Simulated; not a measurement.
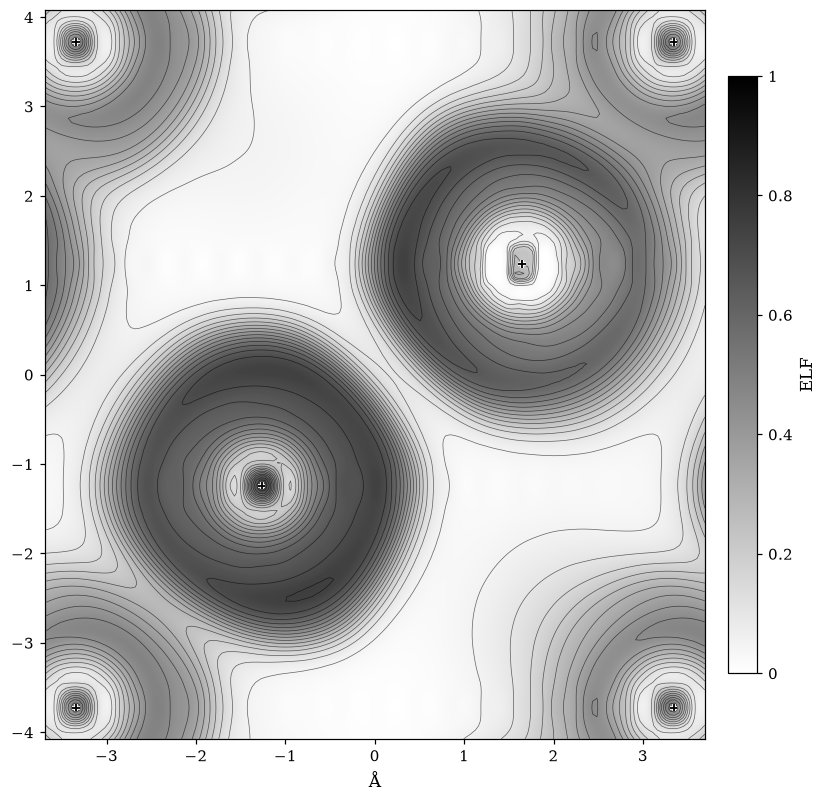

The electron localisation function on a plane through atoms (crosses mark nuclei in the plane).

Computed with an electronic-structure code, DFT LDA, scalar-relativistic, plane waves, PAW.

Candidates:
A. PbSe, a = 6.10 Å, b = 6.10 Å, c = 6.10 Å, α = 90.00°, β = 90.00°, γ = 90.00°. Space group Fm-3m.
B. BiTeI, a = 4.30 Å, b = 4.30 Å, c = 6.68 Å, α = 90.00°, β = 90.00°, γ = 120.00°. Space group P3m1; a structure from a database of computed crystals, not necessarily the ambient phase.

Q: Which system is this?

A: Candidate B: BiTeI on the (110) plane of the conventional cell, which holds Bi, Te and I. Bi–Te (3.01 Å): the ELF peaks at about 0.65 in the valence shell of Te, 1.3 Å from its nucleus, and drops to about 0.35 between the two atoms. Bi–I (3.24 Å): the ELF is about 0.35 at the midpoint.

Time and hardware: of two timed runs behind this (inputs of 2 to 3 atoms), the shorter needed 1.1 s of wall time and the longer 53 s, on 1 to 2 threads of Intel Xeon 6975P-C (Granite Rapids). The hosts were shared, and the program was a development build.
